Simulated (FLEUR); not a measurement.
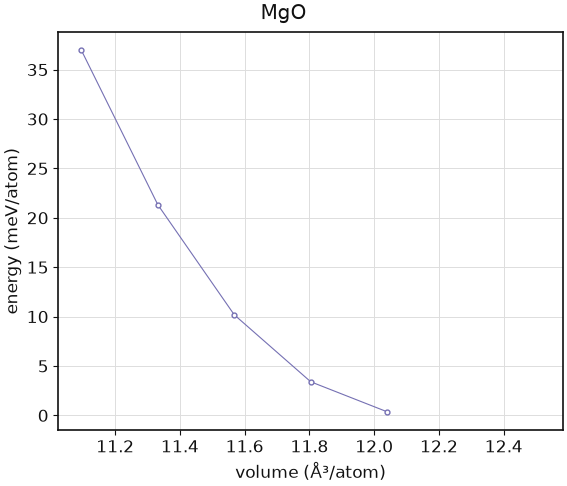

The picture above shows the energy against volume for MgO, space group P6_3mc (No. 186).

Starting cell:
```
CELL_PARAMETERS angstrom
3.30779 0.00000 0.00000
-1.65389 2.86463 0.00000
0.00000 0.00000 4.98288
ATOMIC_POSITIONS crystal
Mg 0.66667 0.33333 0.50216
Mg 0.33333 0.66667 0.00216
O 0.66667 0.33333 0.90244
O 0.33333 0.66667 0.40244
```

Method: all-electron LAPW DFT, no spin polarisation; energies at scaled volumes of the given cell, shape and fractions fixed, counted from the fit's minimum, third-order Birch-Murnaghan fit (FLEUR MaX-R8.1 (patched build s14)). Level: PBE.

```json
{"setting": "k mesh", "value": "9×9×6"}
{"setting": "occupations", "value": "Fermi–Dirac"}
{"setting": "smearing width", "value": "0.05 eV"}
{"setting": "potentials", "value": "all electron"}
{"setting": "program settings", "value": "basis FLAPW, kmax 4.47 1/bohr"}
```

The points at volume 12.28 Å³/atom and 12.51 Å³/atom are left out of the plot. What values does the calculation give there?

```csv
volume (Å³/atom),energy (meV/atom)
12.28,0.46
12.51,3.84
```

Keep in mind: small basis for a fit; the atomic fractions, and in a volume scan the shape, are frozen while scaling, which makes layered, chain and framework solids too stiff.
